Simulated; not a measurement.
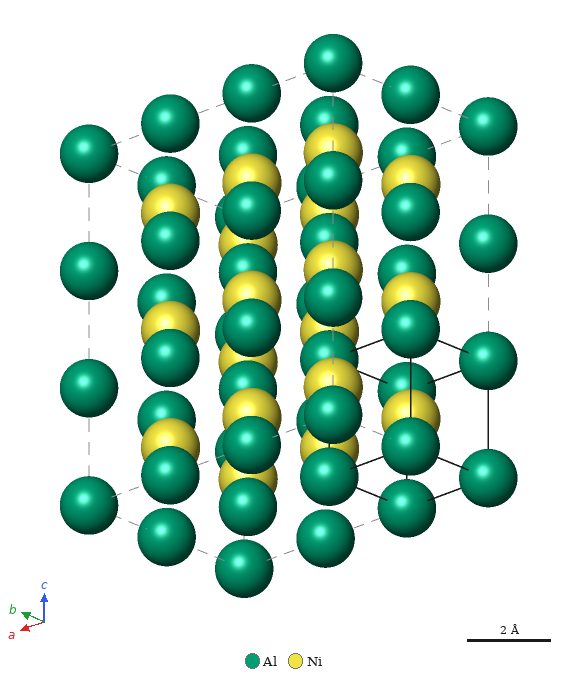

The image is a spheres-only drawing of a crystal, viewed from a general direction. Shown are 3×2×3 repeats of the unit cell, one of them outlined in solid lines.

AlNi, a = 2.75 Å, b = 2.75 Å, c = 3.10 Å, α = 90.00°, β = 90.00°, γ = 90.43°.

Level of theory and settings: DFT PBEsol, scalar-relativistic, plane waves, PAW, wavefunction cutoff 420 eV, an 18×18×16 grid in reciprocal space, Gaussian smearing of 0.15 eV, no spin polarisation (a spin-restricted run, not always the ground state).

> How large a gap does the method give, if there is one?

No gap: in this calculation bands cross the Fermi level.

> Which way would the volume go on relaxing?

The computed pressure is 0.6 GPa (compressed: it would expand). The stress isn't hydrostatic: its largest component is 3.6 GPa in size.

The structure was taken from a structure listed in the Materials Project. The cell was then strained or its atoms displaced on purpose. A calculation with the program used it as input.

Run time: the PBEsol single point behind this (2 atoms in its input) took 39 s on one thread (processor not recorded). The command was `dft run input.yaml --threads 1 --pin off --max-ram 1228MiB --backend cpu --events-out ev --progress --plain --runs-dir out`. The program was a development build.
